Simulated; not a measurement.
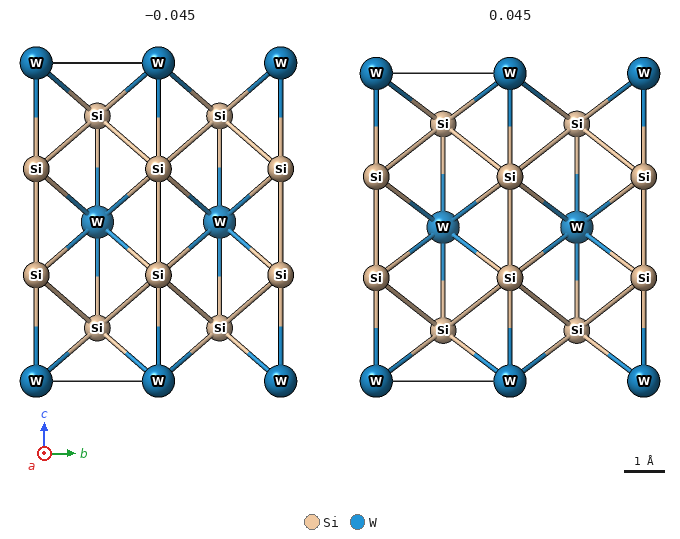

Crystalline Si₂W (set up in I4/mmm), under biaxial strain in the a–b plane (c and atoms relaxed), with energies (extrapolated to zero smearing) counted from the relaxed crystal, which is the row at zero. The picture shows the first and the last member. The picture is a ball-and-stick view of the cell of the calculation, repeated 1 × 2 × 1 with one cell outlined, seen along the a axis.

Computed with an electronic-structure code: DFT PBE, scalar-relativistic, plane waves, PAW. (plane-wave cutoff 420 eV; k-point mesh 12 × 12 × 6; occupations gaussian; smearing width 0.1 eV; no spin polarisation; force threshold 0.008 eV/Å)

```csv
strain,energy (meV/atom),a (Å),c (Å)
−0.045,95.58,3.084,8.028
−0.03,41.03,3.132,7.966
−0.015,9.86,3.181,7.914
0.0,0.00,3.229,7.867
0.015,9.30,3.277,7.829
0.03,?,?,?
0.045,77.63,3.374,7.764
```

**One row is withheld. What does the calculation give there?**

A parabola through three neighbouring rows (0.0, 0.015, 0.045) gives, with Lagrange weights, (−0.3333)(0.00) + (1.0000)(9.30) + (0.3333)(77.63) = 35.17 meV/atom. The calculation gives 35.79 meV/atom (a = 3.326 Å, c = 7.795 Å). The estimate is 0.62 meV/atom too low. From the first member to the last: W–W 3.084 → 3.374 Å, Si–Si 2.558 → 2.730 Å, Si–W 2.559 → 2.706 Å.

The whole series:

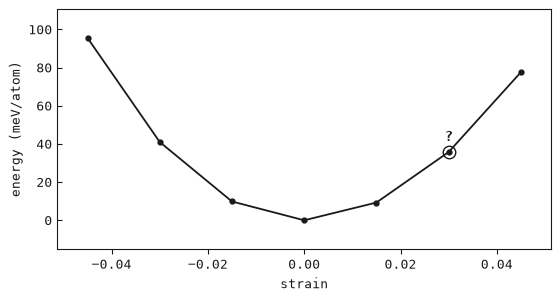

Whether another phase lies lower wasn't checked.

Wall-clock times with 6 atoms in the input, where recorded: PBE single point, 15 s on one thread of Intel Xeon Platinum 8259CL (Skylake/Cascade Lake); PBE cell relaxation (6 runs), 1.8 to 2.7 min each on one thread of Intel Xeon at 2.5 GHz (Skylake/Cascade Lake). The times give a sense of scale, and aren't a controlled comparison. The hosts were shared, so the times are rough. The program was a development build.
